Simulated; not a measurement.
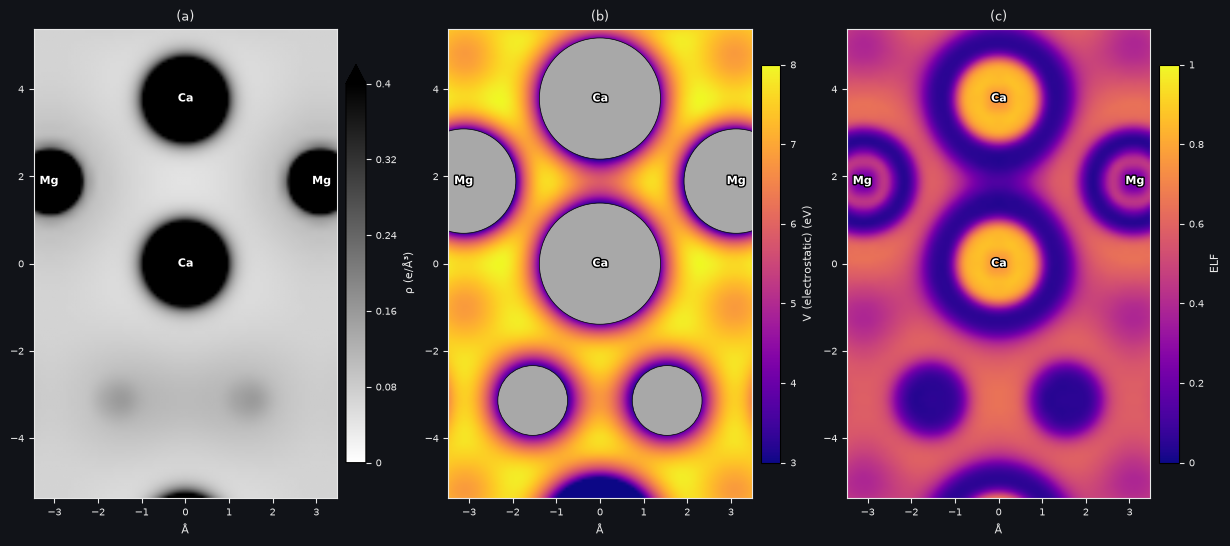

The picture shows: CaMg2. (a) valence electron density; (b) electrostatic potential (local pseudopotential plus Hartree) felt by an electron; (c) ELF on the (100) plane of the conventional cell. Grey discs cover the atomic cores in the potential map.

Space group P6₃/mmc.

Level of theory: DFT PBE, scalar-relativistic, plane waves, PAW.

In a PAW calculation such maps are meaningful between the atoms, not at the nuclei.

```
CELL_PARAMETERS angstrom
6.24633 0.00000 0.00000
-3.12316 5.40948 0.00000
0.00000 0.00000 10.05460
ATOMIC_POSITIONS crystal
Ca 0.33333 0.66667 0.06185
Ca 0.66667 0.33333 0.56185
Ca 0.33333 0.66667 0.43815
Ca 0.66667 0.33333 0.93815
Mg 0.00000 0.00000 0.00000
Mg 0.00000 0.00000 0.50000
Mg 0.83106 0.66213 0.25000
Mg 0.16894 0.83106 0.75000
Mg 0.33787 0.16894 0.25000
Mg 0.16894 0.33787 0.75000
Mg 0.83106 0.16894 0.25000
Mg 0.66213 0.83106 0.75000
```

> What do the fields say about this system?

The section cuts through Ca and Mg sites.
Atoms just off the plane (Mg, 0.9 Å away) can leave unmarked features too.
Ca–Ca (3.78 Å): ρ at the midpoint is about 0.04 e/Å³; the ELF is about 0.15 at the midpoint; no localised pair shows between them.
Ca–Mg (3.65 Å): the density is about 0.07 e/Å³ at the midpoint; the ELF is about 0.40 at the midpoint: no localised pair shows between them.
Between the atoms the lowest density in this plane is 0.04 e/Å³.
The features right at Ca lie inside the PAW spheres, where the map follows smoothed inner orbitals and isn't to be read closely.
Outside the cores the potential energy rises away from the atoms and is highest about 2.1 Å from the nearest atoms; its zero is arbitrary.

Run time: the PBE cell relaxation behind this (12 atoms in its input) needed 40 s on 4 threads of AMD EPYC 7R32 (Zen 2), with a peak memory of 1.2 GiB. Launch command: `dft run input.yaml --threads 4 --pin off --max-ram 10240MiB --backend cpu --events-out ev --progress --plain --runs-dir out`. The host was shared, so the time is rough. The program was a development build.
